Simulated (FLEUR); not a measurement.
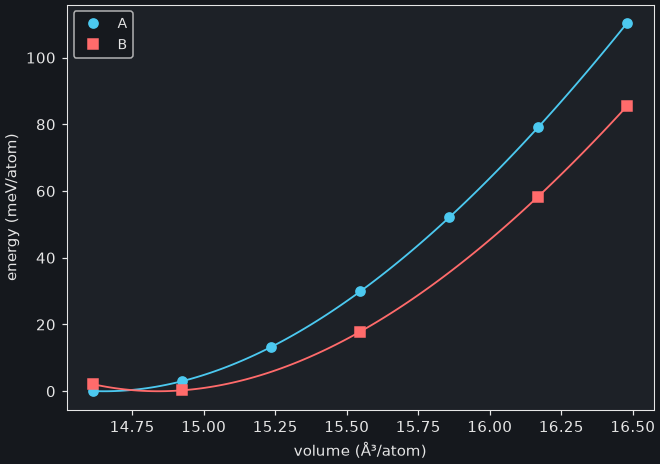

The figure compares two calculations of the energy against volume, each curve from its own zero. The first is for Pd, space group Im-3m (No. 229).

The cell holds 1 atom.

Calculation (FLEUR MaX-R8.1 (later development tree)): all-electron LAPW DFT, no spin polarisation; energies at scaled volumes of the given cell, shape and fractions fixed, counted from the fit's minimum, third-order Birch-Murnaghan fit. Level: PBEsol.

```
         setting                          value
          k mesh                       12×12×12
     occupations                    Fermi–Dirac
  smearing width                        0.05 eV
      potentials                   all electron
program settings  basis FLAPW, kmax 4.21 1/bohr
```

In the second, the level changes from PBEsol to SCAN.

Which of A and B is the second calculation, and what did the change do?

Answer. B. The equilibrium volume rises from 14.65 to 14.84 Å³/atom (+1.3 %) and the bulk modulus falls from 199 to 187 GPa (−6.0 %).

For PBEsol, limits of the calculation: the fit and the printed pressures may not fully agree, or the minimum may lie near the end of the range.

V0 and the bulk modulus come from third-order Birch–Murnaghan fits.
